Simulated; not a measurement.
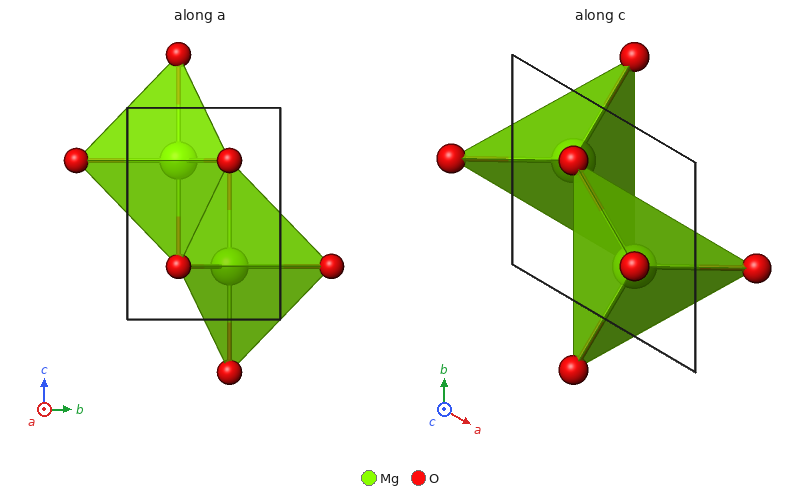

An orthographic polyhedral view of the structure, along the a axis and along the c axis. The simulation cell is drawn as a box. Some neighbours outside the box are added.

Input used:
```yaml
crystal:
  lattice:
    - [3.55610542, 0.0, 0.0]
    - [-1.77805271, 3.0192917963, 0.0]
    - [0.0, 0.0, 4.17804122]
  atoms:
    - { symbol: Mg, position: [0.6666666667, 0.3333333333, 0.75] }
    - { symbol: Mg, position: [0.3333333333, 0.6666666667, 0.25] }
    - { symbol: O, position: [0.6666666667, 0.3333333333, 0.25] }
    - { symbol: O, position: [0.3333333333, 0.6666666667, 0.75] }
basis:
  ecutwfc: 420
kpoints:
  mp_grid: { grid: [6, 6, 6] }
hamiltonian:
  xc: lda
scf:
  occupations: { method: gaussian, width: 0.05 }
output:
  forces: true
  stress: true
  eigenvalues: true
```
Run as:
```sh
dft run input.yaml --threads 1 --pin off --max-ram 2560MiB --backend cpu --events-out ev --progress --plain --runs-dir out
```

Computed with an electronic-structure code, DFT LDA, scalar-relativistic, plane waves, PAW. Settings: a cutoff energy of 420 eV, a 6×6×6 grid in reciprocal space, Gaussian smearing of 0.05 eV, no spin polarisation.

Question: How large a gap does the method give, if there is one?

Answer: An insulator at this level, with a gap of 3.25 eV on the k-mesh (the true edges may lie between mesh points, so the gap can be somewhat smaller).

Question: State the hydrostatic pressure.

Answer: The computed pressure is -6.3 GPa (stretched: it would shrink). The stress isn't hydrostatic: its largest component is 8.2 GPa in size.

The cell started as a structure listed in the Materials Project. The cell was then strained or its atoms displaced on purpose. It went into a calculation with the program.

At this level of theory the cell isn't at rest (stretched, at -6 GPa), so its distances can differ from those at equilibrium, the more so the softer the solid.

The LDA single point behind this (4 atoms in its input) took 3 s (wall time) on one thread of AMD EPYC (Zen 3), with a peak memory of 0.33 GiB. The host was shared, and the program was a development build.
